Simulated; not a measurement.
**Two runs on TiAl**

System: TiAl (P4/mmm, 2 atoms in the cell).
Method of run A: DFT PBEsol, scalar-relativistic, plane waves, PAW, no spin polarisation.

The structure derives from a Materials Project entry. Text and figures count atoms from 1; the logs count them from 0 in places.

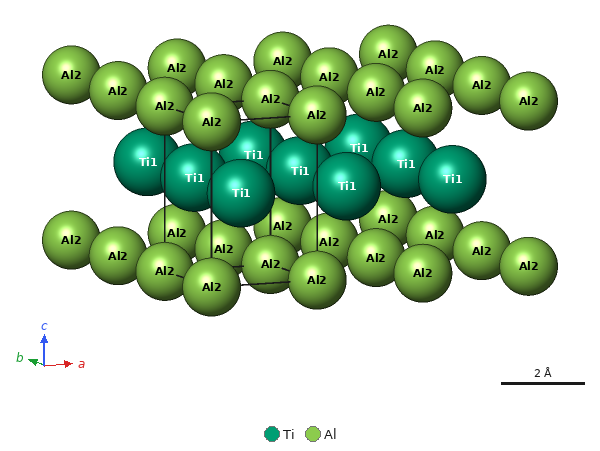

Fig. 1: The input geometry (spheres-only view of the cell of the calculation, repeated 3 × 3 × 1, seen slightly off an axis; atoms are numbered from 1 in the order of the input).

### The input, run A
```yaml
crystal:
  lattice:
    - [2.7946360629, 0.0, 0.0]
    - [0.0, 2.7946360629, 0.0]
    - [0.0, 0.0, 4.0411371641]
  atoms:
    - { symbol: Ti, position: [0.5, 0.5, 0.5] }
    - { symbol: Al, position: [0.0, 0.0, 0.0] }
basis:
  ecutwfc: 420
kpoints:
  mp_grid: { grid: [16, 16, 10] }
hamiltonian:
  xc: pbesol
scf:
  occupations: { method: gaussian, width: 0.1 }
output:
  forces: true
  stress: true
  eigenvalues: true
```

Hardware: 1 thread of an Arm (aarch64) CPU, shared host.

### Output, shortened to warnings, some set-up lines, iterations and results (run A)
```
Basis set: ecut = 420 eV, 617 PW (Γ), exchange–correlation on 40×40×60 points (8 copies of the dense FFT grid, shifted against one another)
Symmetry: 16 space group operations
k-points: 270 of 2560
Initial density: superposition of atomic densities (neutral atoms: chi_scale 0, normalization atom), corrected by the library's trained network
[...]
SCF iter   1: F=—  HF=-2999.272769 eV  |F-HF|=—  |Δ(HF+E_count)|=         —  Δρ=4.48e-3  dr2=4.66e-3  ethr=1.77e-3  ⟨swp⟩=5.0  Hψ=16369  notcnv=0
SCF iter   2: F=—  HF=-2999.271502 eV  |F-HF|=—  |Δ(HF+E_count)|=   1.27e-3  Δρ=2.16e-3  dr2=1.76e-3  ethr=3.11e-5  ⟨swp⟩=1.5  Hψ=5945  notcnv=0
SCF iter   3: F=—  HF=-2999.271089 eV  |F-HF|=—  |Δ(HF+E_count)|=   4.13e-4  Δρ=3.62e-4  dr2=3.98e-5  ethr=1.17e-5  ⟨swp⟩=2.2  Hψ=4303  notcnv=0
SCF iter   4: F=—  HF=-2999.271079 eV  |F-HF|=—  |Δ(HF+E_count)|=   1.01e-5  Δρ=1.15e-4  dr2=3.89e-6  ethr=2.65e-7  ⟨swp⟩=2.0  Hψ=4204  notcnv=0
SCF iter   5: F=—  HF=-2999.271078 eV  |F-HF|=—  |Δ(HF+E_count)|=   3.37e-7  Δρ=2.84e-5  dr2=1.98e-7  ethr=2.59e-8  ⟨swp⟩=1.2  Hψ=3314  notcnv=0
SCF iter   6: F=-2999.271078 eV  HF=-2999.271078 eV  |F-HF|=1.10e-10  |Δ(HF+E_count)|=   1.85e-9  Δρ=3.57e-6  dr2=2.02e-9  ethr=6.67e-10  ⟨swp⟩=4.4  Hψ=9481  notcnv=0
SCF 1 converged in 6 iterations: F = -2999.271078 eV  dr2 = 2.02e-9
SCF converged after 6 iterations
Free energy (F): -2999.271078 eV
Harris-Foulkes:  -2999.271078 eV  (|F-HF|=1.10e-10)
Internal energy: -2999.261416 eV  (E = F + TS)
E sigma→0 (E₀):  -2999.266247 eV
Entropy (-TS):   -0.009662 eV (-4.831 meV/atom)
Fermi energy:    11.234436 eV
--- Per-component energies (eV) ---
  E_band       = -159.296531
  E_kinetic    = 297.382382
  E_local      = -1065.187553  (includes V_loc(G=0)·N_el)
  E_nonlocal   = 20.564509
  E_hartree    = 457.368573
  E_xc         = -136.988276
  E_vxc        = -151.815166  (∫ρ·V_xc dr)
  E_paw        = -1477.925262  (= ΣΔE_a)
  E_vpaw       = -174.977089  (= ΣTr[D̂ρ^β])
  E_aug_tail   = 0.000116  (compensation charges beyond the density's cutoff)
  E_ewald      = -1094.634429
  E_core_change = 0.158523  (= ΣΔE_core)
  E_smearing   = -0.009662  (= −TS)
  E_closure    = 0.000000  (closes the sum)
  Σ components = -2999.271078   (vs F -2999.271078, Δ=0.00e0)
--- Forces (eV/Å), atoms counted from 1 ---
  atom   1  Ti     0.00000000    -0.00000000    -0.00000000
  atom   2  Al    -0.00000000     0.00000000     0.00000000
  max |Σ_I F_I| component: 4.37e-29 eV/Å
--- Stress (GPa, compression-positive) ---
        0.052438       0.000000       0.000000
        0.000000       0.052438       0.000000
        0.000000       0.000000      -0.224466
  P = ⅓ Tr σ = -0.0399 GPa (-0.399 kbar)
```

Run B used a changed input.

### The two runs side by side

| quantity | run A | run B |
| --- | --- | --- |
| outcome | converged | converged |
| free energy per atom (eV) | −1499.6355 | −1499.6273 |
| energy per atom, smearing taken to zero (eV) | −1499.6331 | −1499.6249 |
| gap on the mesh (eV) | 0.00 | 0.00 |
| pressure (GPa) | −0.04 | −3.39 |
| volume per atom (Å³) | 15.78 | 16.25 |
| largest force (eV/Å) | 0.000 | 0.000 |
| SCF iterations | 6 | 6 |
| irreducible k-points | 270 | 270 |
| plane waves at Γ | 617 | 665 |
| wall time (shared host) | 10 s | 8.2 s |

What was changed in the input?

The change (lines with − go, lines with + come):
```diff
-    - [0.0, 0.0, 4.0411371641]
+    - [0.0, 0.0, 4.1623712791]
```

With the same functional and potentials, run B lies 8.2 meV per atom higher. The pressure goes from −0.04 to −3.39 GPa. The volume per atom goes from 15.78 to 16.25 Å³. The number of SCF iterations is the same. The plane waves at Γ go from 617 to 665.

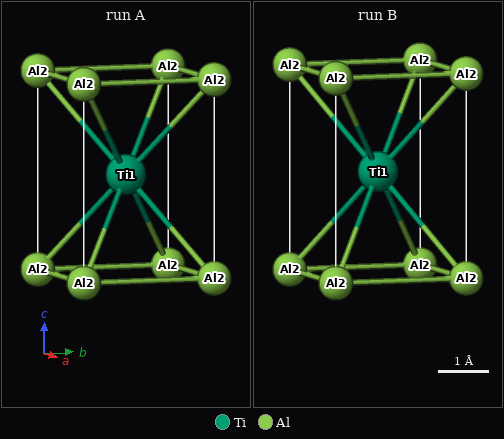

Fig. 2: The two input geometries at one scale (ball-and-stick view of the cell of the calculation, seen slightly off an axis). No atom moves by more than 0.005 Å relative to the cell. The drawn cell changes as follows: a = b stay at 2.795 Å, c 4.041 → 4.162 Å (+3.0 %); the volume changes by +3.0 %. Among the contacts that change: Ti1–Al2 2.826 → 2.870 Å.

### Output, shortened to warnings, some set-up lines, iterations and results (run B)
```
Basis set: ecut = 420 eV, 665 PW (Γ), exchange–correlation on 40×40×60 points (8 copies of the dense FFT grid, shifted against one another)
Symmetry: 16 space group operations
k-points: 270 of 2560
Initial density: superposition of atomic densities (neutral atoms: chi_scale 0, normalization atom), corrected by the library's trained network
[...]
SCF iter   1: F=—  HF=-2999.256243 eV  |F-HF|=—  |Δ(HF+E_count)|=         —  Δρ=4.81e-3  dr2=4.54e-3  ethr=1.77e-3  ⟨swp⟩=5.0  Hψ=16386  notcnv=0
SCF iter   2: F=—  HF=-2999.255011 eV  |F-HF|=—  |Δ(HF+E_count)|=   1.23e-3  Δρ=2.28e-3  dr2=1.32e-3  ethr=3.03e-5  ⟨swp⟩=1.7  Hψ=6251  notcnv=0
SCF iter   3: F=—  HF=-2999.254716 eV  |F-HF|=—  |Δ(HF+E_count)|=   2.96e-4  Δρ=3.02e-4  dr2=2.52e-5  ethr=8.80e-6  ⟨swp⟩=2.7  Hψ=4974  notcnv=0
SCF iter   4: F=—  HF=-2999.254695 eV  |F-HF|=—  |Δ(HF+E_count)|=   2.08e-5  Δρ=1.05e-4  dr2=4.42e-6  ethr=1.68e-7  ⟨swp⟩=2.1  Hψ=4411  notcnv=0
SCF iter   5: F=-2999.254694 eV  HF=-2999.254694 eV  |F-HF|=9.94e-9  |Δ(HF+E_count)|=   8.22e-7  Δρ=9.09e-6  dr2=8.48e-9  ethr=2.95e-8  ⟨swp⟩=2.3  Hψ=3993  notcnv=0
SCF iter   6: F=-2999.254694 eV  HF=-2999.254694 eV  |F-HF|=2.89e-10  |Δ(HF+E_count)|=   1.09e-8  Δρ=1.37e-6  dr2=4.57e-10  ethr=5.65e-11  ⟨swp⟩=1.8  Hψ=10285  notcnv=0
SCF 1 converged in 6 iterations: F = -2999.254694 eV  dr2 = 4.57e-10
SCF converged after 6 iterations
Free energy (F): -2999.254694 eV
Harris-Foulkes:  -2999.254694 eV  (|F-HF|=2.89e-10)
Internal energy: -2999.244920 eV  (E = F + TS)
E sigma→0 (E₀):  -2999.249807 eV
Entropy (-TS):   -0.009774 eV (-4.887 meV/atom)
Fermi energy:    10.849789 eV
--- Per-component energies (eV) ---
  E_band       = -165.177916
  E_kinetic    = 296.191452
  E_local      = -1089.024328  (includes V_loc(G=0)·N_el)
  E_nonlocal   = 20.429544
  E_hartree    = 466.598258
  E_xc         = -136.509601
  E_vxc        = -151.192711  (∫ρ·V_xc dr)
  E_paw        = -1477.768365  (= ΣΔE_a)
  E_vpaw       = -174.777678  (= ΣTr[D̂ρ^β])
  E_aug_tail   = 0.000111  (compensation charges beyond the density's cutoff)
  E_ewald      = -1079.320515
  E_core_change = 0.158523  (= ΣΔE_core)
  E_smearing   = -0.009774  (= −TS)
  E_closure    = 0.000000  (closes the sum)
  Σ components = -2999.254694   (vs F -2999.254694, Δ=0.00e0)
--- Forces (eV/Å), atoms counted from 1 ---
  atom   1  Ti     0.00000000     0.00000000     0.00000000
  atom   2  Al    -0.00000000    -0.00000000     0.00000000
  max |Σ_I F_I| component: 5.03e-29 eV/Å
--- Stress (GPa, compression-positive) ---
       -2.461987       0.000000       0.000000
        0.000000      -2.461987       0.000000
        0.000000       0.000000      -5.251288
  P = ⅓ Tr σ = -3.3918 GPa (-33.918 kbar)
```
